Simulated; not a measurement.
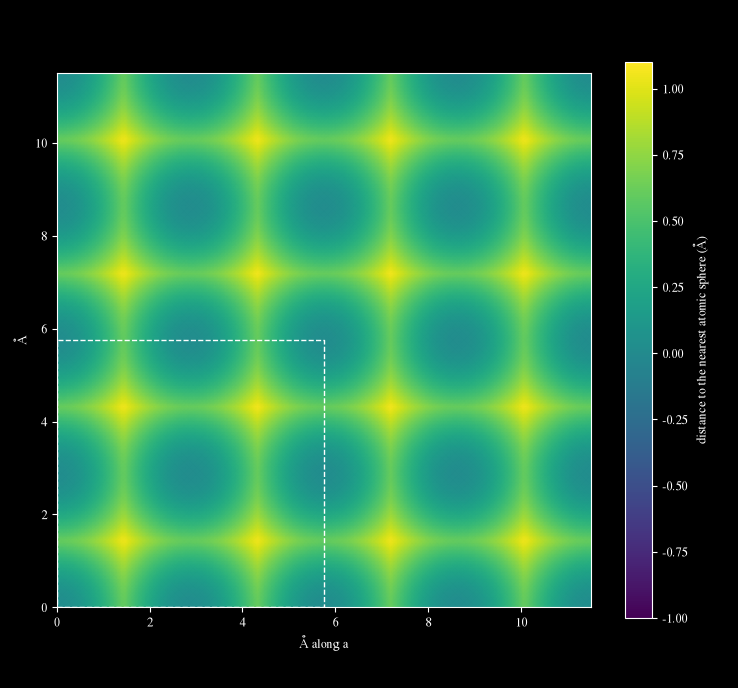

Map of the distance to the nearest atomic sphere in InAs (Fm-3m), computed on the section y = 0.250 (parallel to a and c; the dashed line is one cell). The black line marks the spheres' surfaces; positive values are empty space; unlabelled circles belong to atoms above or below the section.

The atoms' radii are covalent radii (Cordero): In 1.42 Å, As 1.19 Å.

Source of the atomic positions: the input geometry of an electronic-structure calculation (not necessarily at equilibrium).

```cif
data_structure
_symmetry_space_group_name_H-M 'P 1'
_symmetry_Int_Tables_number 1
_cell_length_a 5.7546
_cell_length_b 5.7546
_cell_length_c 5.7546
_cell_angle_alpha 90.000
_cell_angle_beta 90.000
_cell_angle_gamma 90.000
_cell_volume 190.57
loop_
_atom_site_label
_atom_site_type_symbol
_atom_site_fract_x
_atom_site_fract_y
_atom_site_fract_z
_atom_site_occupancy
In1 In 0.50000 0.00000 0.00000 1
As1 As 0.00000 0.00000 0.00000 1
In2 In 0.50000 0.50000 0.50000 1
As2 As 0.00000 0.50000 0.50000 1
In3 In 0.00000 0.00000 0.50000 1
As3 As 0.50000 0.00000 0.50000 1
In4 In 0.00000 0.50000 0.00000 1
As4 As 0.50000 0.50000 0.00000 1
```

> Where is the largest hole in this section, and how large is it?

At 0.250, 0.250, 0.250 (fractional), where the distance reaches 1.07 Å; it is enclosed by 4 In (then 4 As) in a tetrahedral arrangement. It is the largest hole of the crystal.

> How much of the crystal lies outside the spheres?

About 60 % of the cell's volume, and 100 % of this section's area.

> What can pass through?

The largest sphere that fits anywhere has a diameter of 2.14 Å; the largest that can travel through the crystal, about 1.3 Å.

Run time: the r2SCAN single point behind this (2 atoms in its input) took 4.8 s of wall time on one thread (processor not recorded). The program was a development build.
